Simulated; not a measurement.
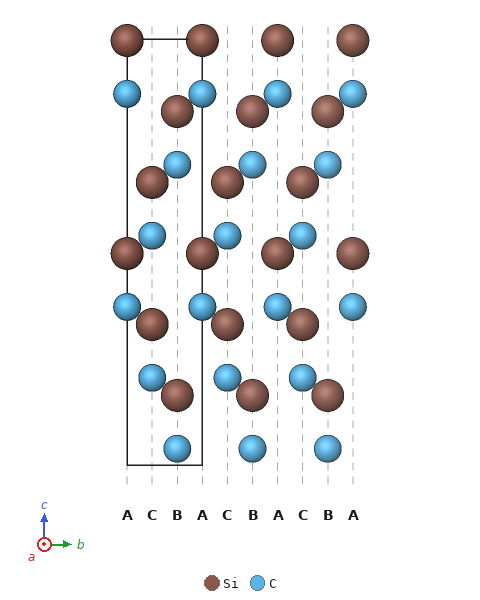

The picture looks along a close-packed row of the hexagonal mesh; c points upwards. The dashed lines mark the three columns A (0, 0), B (1/3, 2/3) and C (2/3, 1/3). The sequence starts with the first layer at or above the cell's origin.

SiC: coordinates from a relaxation with DFT, PBEsol, plane waves, PAW.

Question: List the layers of one repeat.

Answer: C(B) – Si(B) – C(C) – Si(C) – C(A) – Si(A) – C(C) – Si(C) – C(B) – Si(B) – C(A) – Si(A) (twelve layers in 15.10 Å).

Run time: the PBEsol relaxation behind this (12 atoms in its input) needed 31 s (wall time) on one NVIDIA H100 GPU, with 2 threads of AMD EPYC 7R13 (Zen 3). The host was shared with other jobs. The program was a development build.
